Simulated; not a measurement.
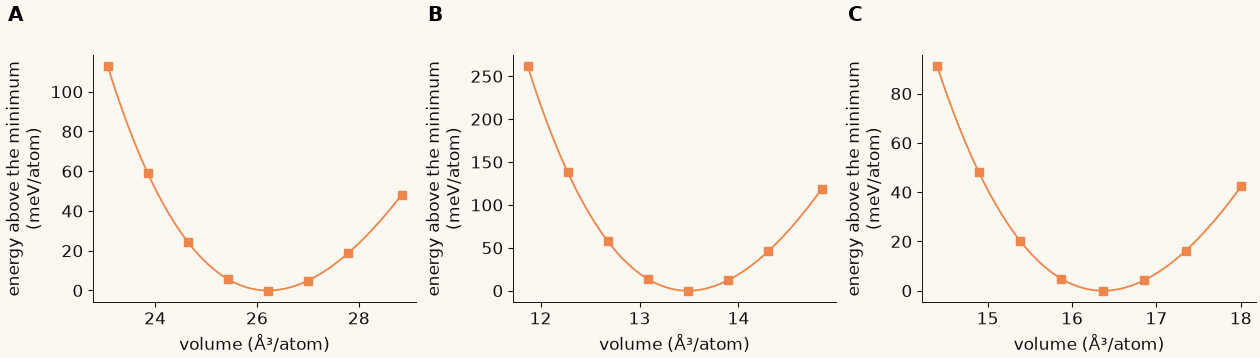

Each panel shows the energy above the minimum against volume for one of these solids: Ru, P6_3/mmc (No. 194); ScF₃, Pm-3m (No. 221); Te₂Au, P-3m1 (No. 164).

How it was computed, with an electronic-structure code: third-order Birch-Murnaghan fit to density functional energies at scaled volumes of the given relaxed cell, shape and atoms relaxed at each volume (as far as symmetry leaves them free); energies count from the fitted minimum; plane waves with PAW datasets, Γ-centred k mesh. Level: r2SCAN, no spin polarisation.

Question: Which panel belongs to which solid?

Answer: A is Te₂Au (energy above the minimum from −0.1 meV/atom to 112.7 meV/atom, V0 26.22 Å³/atom, B0 72.3 GPa); B is Ru (energy above the minimum from 0.0 meV/atom to 261.4 meV/atom, V0 13.49 Å³/atom, B0 337 GPa); C is ScF₃ (energy above the minimum from 0.0 meV/atom to 91.0 meV/atom, V0 16.37 Å³/atom, B0 98.3 GPa).

Cost: 24 of the runs behind this (inputs of 2 to 4 atoms) needed 3.4 s to 1.9 min of wall time each (median 34 s), on one thread of Arm Neoverse V2 or Intel Xeon Platinum 8488C (Sapphire Rapids). The hosts were shared, so the times are rough. The program was a development build.
